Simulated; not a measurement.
**A series of single points on AlCu$_{3}$**

System: AlCu$_{3}$ (Amm2, 4 atoms in the cell).
Method: DFT PBEsol, scalar-relativistic, plane waves, PAW, no spin polarisation.

The 8 runs differ only in the geometry, by a shift of atoms along one path in a fixed cell. The shift s is measured from run 5: Cu2 moves along the Cartesian direction (0.71, 0.71, 0.00), and Cu3 and Cu4 with it in fixed proportion. The structure derives from a Materials Project entry.

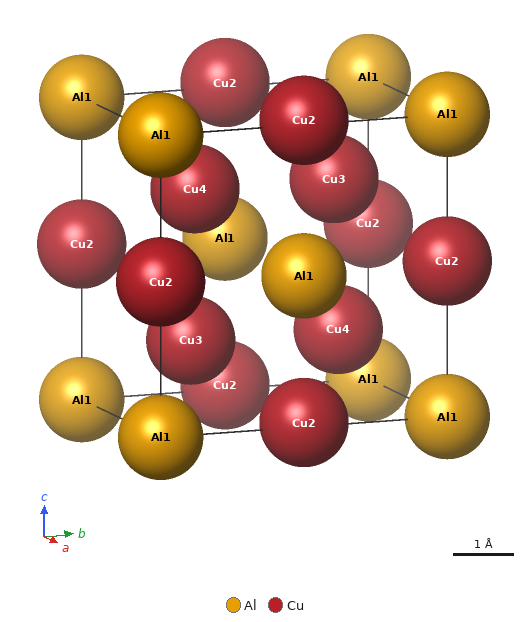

Figure 1. The structure of run 5 (spheres-only view of the cell 2 times as large as that of the calculation, set on its symmetry axes, seen slightly off an axis; atoms are numbered from 1 in the order of the input). An atom can appear more than once, as a periodic image.

## Input of run 5
```yaml
crystal:
  lattice:
    - [3.6318704092, 0.0, 0.0]
    - [0.0, 3.6318704092, 0.0]
    - [0.0, 0.0, 3.6318704092]
  atoms:
    - { symbol: Al, position: [0.0, 0.0, 0.0] }
    - { symbol: Cu, position: [0.5146021203, 0.5146021203, 0.0] }
    - { symbol: Cu, position: [0.4853978797, 0.0, 0.5] }
    - { symbol: Cu, position: [0.0, 0.4853978797, 0.5] }
basis:
  ecutwfc: 420
kpoints:
  mp_grid: { grid: [14, 14, 14] }
hamiltonian:
  xc: pbesol
scf:
  occupations: { method: gaussian, width: 0.15 }
output:
  forces: true
  stress: true
  eigenvalues: true
```

Command:
```bash
dft run input.yaml --threads 2 --pin off --max-ram 5120MiB --backend cpu --events-out ev --progress --plain --runs-dir out
```

Lattice vectors (Å) and fractional positions of run 5:
```
   3.631870    0.000000    0.000000
   0.000000    3.631870    0.000000
   0.000000    0.000000    3.631870
Al  0.000000  0.000000  0.000000
Cu  0.514602  0.514602  0.000000
Cu  0.485398  0.000000  0.500000
Cu  0.000000  0.485398  0.500000
```

Run 3 differs from it as follows:
```diff
-    - { symbol: Cu, position: [0.5146021203, 0.5146021203, 0.0] }
-    - { symbol: Cu, position: [0.4853978797, 0.0, 0.5] }
-    - { symbol: Cu, position: [0.0, 0.4853978797, 0.5] }
+    - { symbol: Cu, position: [0.5048673734, 0.5048673734, 0.0] }
+    - { symbol: Cu, position: [0.4951326266, 0.0, 0.5] }
+    - { symbol: Cu, position: [0.0, 0.4951326266, 0.5] }
```

## Results, with one run withheld

```csv
run,shift s of Cu2 (Å),"free energy per atom, from the lowest run given (meV)",pressure (GPa),force along the path (eV/Å)
1,−0.2750,61.47,3.22,2.700
2,−0.1750,12.01,0.83,1.289
3,−0.0500,?,?,?
4,−0.0250,0.00,0.24,−0.637
5,0.0000,4.99,0.48,−0.960
6,0.0500,21.11,1.28,−1.625
7,0.0750,32.34,1.82,−1.971
8,0.1000,45.77,2.47,−2.328
```

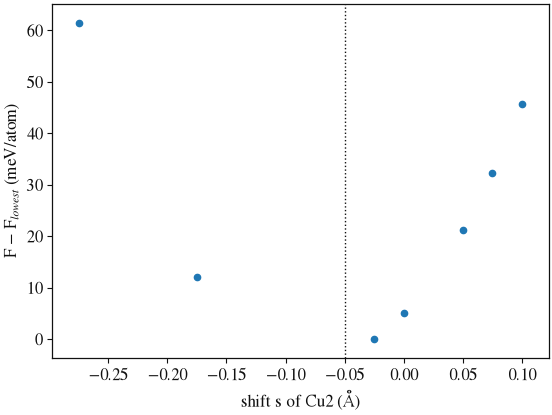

Figure 2. Free energy per atom of the runs given; the dotted line marks run 3.

Estimate the energy of run 3 from the others.

A cubic polynomial in the coordinate, fitted to the 7 runs given, misses them by at most 0.16 meV per atom. With x = s + 0.0357, it reads F = −1.7115 + 128.97 x + 1628.4 x² − 56.493 x³ (meV per atom). At run 3 it gives −3.22 meV per atom, and the run itself gives −2.98. The slope of the fit gives a force −dF/ds of −0.329 eV/Å along the path (summed over the atoms that move), and the printed forces give −0.318 eV/Å. The fit has its minimum at s = −0.0752 Å.

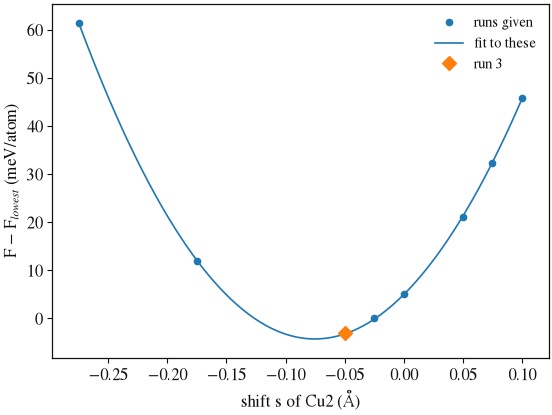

Figure 3. The fit and the withheld run.

## Output, shortened to warnings, some set-up lines, iterations and results (run 3)
```
Basis set: ecut = 420 eV, 925 PW (Γ), exchange–correlation on 50×50×50 points (8 copies of the dense FFT grid, shifted against one another)
Symmetry: 4 space group operations
k-points: 456 of 2744 (time reversal used)
Initial density: superposition of atomic densities (neutral atoms: chi_scale 0, normalization atom), corrected by the library's trained network
[...]
SCF iter   1: F=—  HF=-20291.644162 eV  |F-HF|=—  |Δ(HF+E_count)|=         —  Δρ=1.36e-2  dr2=4.38e-2  ethr=1.77e-3  ⟨swp⟩=5.2  Hψ=57339  notcnv=0  defer=47
SCF iter   2: F=—  HF=-20291.633944 eV  |F-HF|=—  |Δ(HF+E_count)|=   1.02e-2  Δρ=8.84e-4  dr2=2.07e-4  ethr=7.30e-5  ⟨swp⟩=2.0  Hψ=28584  notcnv=0  defer=71
SCF iter   3: F=—  HF=-20291.633501 eV  |F-HF|=—  |Δ(HF+E_count)|=   4.43e-4  Δρ=1.34e-3  dr2=4.43e-4  ethr=3.46e-7  ⟨swp⟩=2.0  Hψ=29521  notcnv=0  defer=71
SCF iter   4: F=—  HF=-20291.633340 eV  |F-HF|=—  |Δ(HF+E_count)|=   1.61e-4  Δρ=3.10e-4  dr2=2.89e-5  ethr=3.46e-7  ⟨swp⟩=2.0  Hψ=22588  notcnv=0  defer=71
SCF iter   5: F=—  HF=-20291.633314 eV  |F-HF|=—  |Δ(HF+E_count)|=   2.66e-5  Δρ=7.93e-5  dr2=3.92e-6  ethr=4.82e-8  ⟨swp⟩=2.0  Hψ=23382  notcnv=0  defer=71
SCF iter   6: F=—  HF=-20291.633312 eV  |F-HF|=—  |Δ(HF+E_count)|=   1.28e-6  Δρ=2.62e-5  dr2=4.49e-7  ethr=6.54e-9  ⟨swp⟩=2.0  Hψ=22108  notcnv=0  defer=71
SCF iter   7: F=-20291.633312 eV  HF=-20291.633312 eV  |F-HF|=7.90e-8  |Δ(HF+E_count)|=   2.63e-7  Δρ=1.30e-5  dr2=5.23e-8  ethr=1.67e-10  ⟨swp⟩=7.3  Hψ=75207  notcnv=0
SCF 1 converged in 7 iterations: F = -20291.633312 eV  dr2 = 5.23e-8
SCF converged after 7 iterations
Free energy (F): -20291.633312 eV
Harris-Foulkes:  -20291.633312 eV  (|F-HF|=7.90e-8)
Internal energy: -20291.619281 eV  (E = F + TS)
E sigma→0 (E₀):  -20291.626297 eV
Entropy (-TS):   -0.014031 eV (-3.508 meV/atom)
Fermi energy:    15.415107 eV
--- Per-component energies (eV) ---
  E_band       = -1152.764216
  E_kinetic    = 926.481306
  E_local      = -13907.185283  (includes V_loc(G=0)·N_el)
  E_nonlocal   = 1179.817803
  E_hartree    = 6185.623510
  E_xc         = -309.191190
  E_vxc        = -378.914408  (∫ρ·V_xc dr)
  E_paw        = -5329.520018  (= ΣΔE_a)
  E_vpaw       = -1344.209570  (= ΣTr[D̂ρ^β])
  E_aug_tail   = 0.000716  (compensation charges beyond the density's cutoff)
  E_ewald      = -9038.283870
  E_core_change = 0.637746  (= ΣΔE_core)
  E_smearing   = -0.014031  (= −TS)
  E_closure    = 0.000000  (closes the sum)
  Σ components = -20291.633312   (vs F -20291.633312, Δ=0.00e0)
--- Forces (eV/Å), atoms counted from 1 ---
  atom   1  Al     0.00011634     0.00011634     0.00000000
  atom   2  Cu    -0.11220137    -0.11220137     0.00000000
  atom   3  Cu     0.11230776    -0.00021841     0.00000000
  atom   4  Cu    -0.00021841     0.11230776     0.00000000
  max |Σ_I F_I| component: 4.32e-6 eV/Å
--- Stress (GPa, compression-positive) ---
        0.091051      -0.010756       0.000000
       -0.010756       0.091051       0.000000
        0.000000       0.000000       0.085064
  P = ⅓ Tr σ = 0.0891 GPa (0.891 kbar)
```

Cost: 8 timed runs behind this (PBEsol single point; inputs of 4 atoms) took 18 to 24 s of wall time each (median 19 s), on 2 threads of Intel Xeon 6975P-C (Granite Rapids). The hosts were shared, and the program was a development build.
